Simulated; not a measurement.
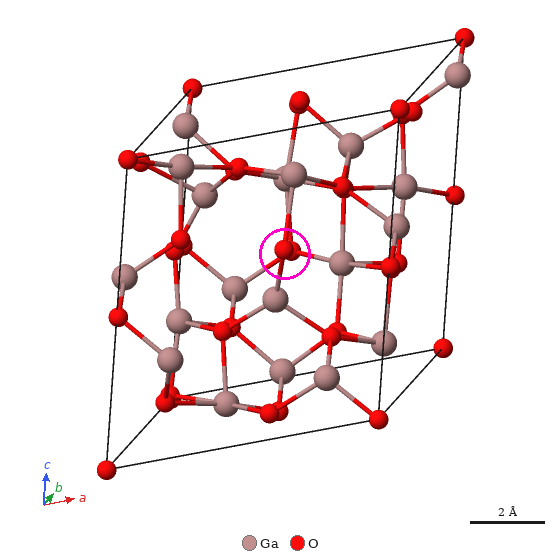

A ball-and-stick rendering, viewed slightly off an axis. The supercell is drawn as a box. The host is Ga₂O₃, in a cell of 40 sites, and the cell carries a charge of +2. A ring marks the defect's site.

Q: Where does the cell differ from the host, and how?

A: An oxygen vacancy. Around the empty site lie two Ga at about 2.2 Å.

Method used: unnamed code, DFT PBEsol, scalar-relativistic, plane waves, PAW. It ran with a cutoff energy of 420 eV, a 2×2×2 mesh of k-points, Gaussian smearing of 0.02 eV, collinear spins.

Q: Is the defect magnetic?

A: No net moment in this solution.

The atoms were relaxed in the host's cell with the program, DFT PBEsol, scalar-relativistic, plane waves, PAW.

Timing: the PBEsol relaxation behind this (39 atoms in its input) took 2.7 min of wall time on 8 threads of Arm Neoverse V2, with a peak memory of 3.4 GiB. The machine was shared with other jobs. The program was a development build.
